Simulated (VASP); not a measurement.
**Fe2Si: 7 runs along one coordinate**

System: Fe2Si (P-3m1, 6 atoms in the cell).
Method: Kohn-Sham DFT of a periodic cell, PBE, VASP PAW PBE potentials, recommended, spin-polarised (VASP 6.6.1).

The 7 runs differ only in the geometry, by an even scaling of the cell at fixed fractional positions. The structure derives from a Materials Project entry.

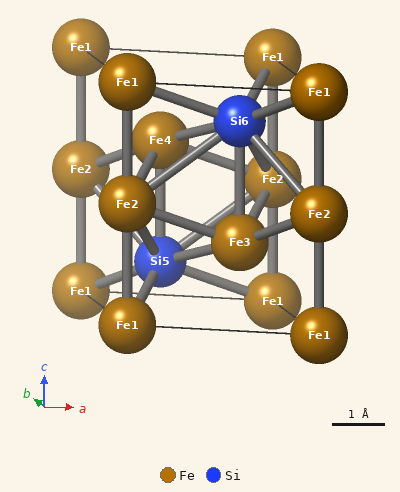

Figure 1. The structure of run 4 (ball-and-stick view of the cell of the calculation, seen slightly off an axis; atoms are numbered from 1 in the order of the input).

### INCAR of run 4
```
SYSTEM = Fe2Si
PREC     = Accurate       ! precision mode
ENCUT    = 520            ! plane-wave cutoff, eV
EDIFF    = 1E-7           ! SCF threshold, eV
ISMEAR   = -1             ! smearing method
SIGMA    = 0.05           ! smearing width, eV
LREAL    = .False.        ! projectors in reciprocal space
LASPH    = .True.         ! aspherical terms in the spheres
NELM     = 120            ! most SCF steps
ALGO     = Normal         ! electronic algorithm
ISIF     = 2              ! what is computed and relaxed
LWAVE    = .False.        ! write WAVECAR
LCHARG   = .True.         ! write CHGCAR
ISPIN    = 2              ! spin polarisation
MAGMOM   = 3 3 3 3 0 0    ! initial moments
LORBIT   = 11             ! projections on sites
LMAXMIX  = 4              ! l up to which the mixer works
GGA      = PE             ! functional
LELF     = .True.         ! ELF
LVHAR    = .True.       
NBANDS   = 33             ! bands
```

### KPOINTS of run 4
```
regular mesh
0
Gamma
  8 8 6
  0 0 0
```

### POSCAR of run 4
```
Fe2Si
1.0
    3.8999392367      0.0000000000      0.0000000000
   -1.9499696184      3.3774464522      0.0000000000
    0.0000000000      0.0000000000      4.8174430800
Fe Si
4 2
Direct
    0.0000000000      0.0000000000      0.0000000000
    0.0000000000      0.0000000000      0.5000000000
    0.6666666667      0.3333333333      0.3209279000
    0.3333333333      0.6666666667      0.6790721000
    0.3333333333      0.6666666667      0.1811830400
    0.6666666667      0.3333333333      0.8188169600
```

Command:
```bash
cat potpaw_PBE.64/Fe/POTCAR potpaw_PBE.64/Si/POTCAR > POTCAR
mpirun -np 1 vasp_std > vasp.out
```

Run 2 has the same physical settings and fractional positions; its lattice vectors (Å) are:
```
   3.847231    0.000000    0.000000
  -1.923615    3.331800    0.000000
   0.000000    0.000000    4.752335
```

### Results, with one run withheld

```csv
run,volume per atom (Å³),"free energy per atom, from the lowest run given (meV)",pressure (GPa)
1,9.941,53.82,22.64
2,10.153,?,?
3,10.364,11.67,9.77
4,10.576,2.43,4.32
5,10.787,0.00,−0.55
6,10.999,3.65,−4.90
7,11.210,12.72,−8.77
```

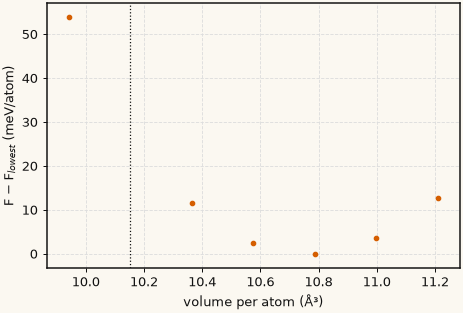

Figure 2. Free energy per atom of the runs given; the dotted line marks run 2.

Estimate the energy of run 2 from the others.

A cubic polynomial in V^(−2/3) (the Birch–Murnaghan form), fitted to the 6 runs given, misses them by under 0.01 meV per atom. With x = V^(−2/3) − 0.20681 Å⁻², it reads F = 1.1412 + 1423.4 x + 4.2914e+05 x² + 6.6633e+05 x³ (meV per atom). At run 2 it gives 28.45 meV per atom, and the run itself gives 28.50. The slope of the fit gives a pressure −dF/dV of 15.83 GPa there, and the run prints 15.85 GPa. The fit has its minimum at 10.762 Å³ per atom, where V d²F/dV² gives 237 GPa. Cell shape and fractional positions are held, so this is the stiffness under even scaling; the relaxed bulk modulus wasn't computed.

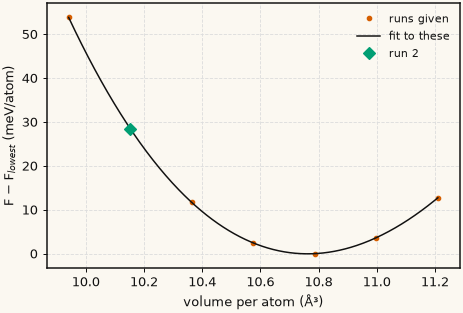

Figure 3. The fit and the withheld run.

### OSZICAR and lines of OUTCAR (run 2)
```
N       E                     dE             d eps       ncg     rms          rms(c)
DAV:   1     0.297600309859E+03    0.29760E+03   -0.16908E+04  6752   0.147E+03
DAV:   2    -0.294789223792E+02   -0.32708E+03   -0.30598E+03  6600   0.327E+02
DAV:   3    -0.494039739063E+02   -0.19925E+02   -0.18319E+02  7438   0.106E+02
DAV:   4    -0.499871827587E+02   -0.58321E+00   -0.57867E+00  8912   0.170E+01
DAV:   5    -0.500000218851E+02   -0.12839E-01   -0.12831E-01  8259   0.235E+00    0.326E+01
DAV:   6    -0.491172252259E+02    0.88280E+00   -0.46460E+01  8173   0.102E+02    0.215E+01
DAV:   7    -0.503831165156E+02   -0.12659E+01   -0.26428E+01  7905   0.110E+02    0.289E+01
DAV:   8    -0.461268797599E+02    0.42562E+01   -0.17191E+01  7954   0.726E+01    0.963E+00
DAV:   9    -0.466699963350E+02   -0.54312E+00   -0.40645E+00  9245   0.360E+01    0.117E+01
DAV:  10    -0.460561870084E+02    0.61381E+00   -0.28902E+00  8449   0.269E+01    0.436E+00
DAV:  11    -0.459796210017E+02    0.76566E-01   -0.20912E-01  8197   0.818E+00    0.208E+00
DAV:  12    -0.459708407970E+02    0.87802E-02   -0.69160E-02 10034   0.381E+00    0.870E-01
DAV:  13    -0.459710460935E+02   -0.20530E-03   -0.11798E-02  7752   0.983E-01    0.368E-01
DAV:  14    -0.459711553307E+02   -0.10924E-03   -0.81205E-04  8214   0.318E-01    0.138E-01
DAV:  15    -0.459711199144E+02    0.35416E-04   -0.19061E-04  8861   0.211E-01    0.652E-02
DAV:  16    -0.459711184412E+02    0.14731E-05   -0.37512E-05  8548   0.648E-02    0.269E-02
DAV:  17    -0.459711198992E+02   -0.14580E-05   -0.80453E-06  9258   0.471E-02    0.121E-02
DAV:  18    -0.459711203356E+02   -0.43636E-06   -0.19165E-06  7951   0.182E-02    0.349E-03
DAV:  19    -0.459711202936E+02    0.41967E-07   -0.23033E-07  4926   0.645E-03
   1 F= -.45971120E+02 E0= -.45957779E+02  d E =-.266817E-01  mag=     4.0021
[... from OUTCAR:]
  free energy    TOTEN  =       -45.97112029 eV
  energy without entropy =      -45.94443858  energy(sigma->0) =      -45.95777943
 E-fermi :   9.8555     XC(G=0): -13.4030     alpha+bet :-18.0528
  free  energy   TOTEN  =       -45.9711202936 eV
  energy  without entropy=      -45.9444385763  energy(sigma->0) =      -45.95777943
```

Wall time of the runs with 6 atoms in the input: PBE single point, 3.6 min; PBE equation of state (6 runs), 3.6 to 6.4 min each. They ran on one MPI rank of Intel Xeon Platinum 8488C (Sapphire Rapids). Each time covers all that its run computed. The hosts were shared with other jobs.
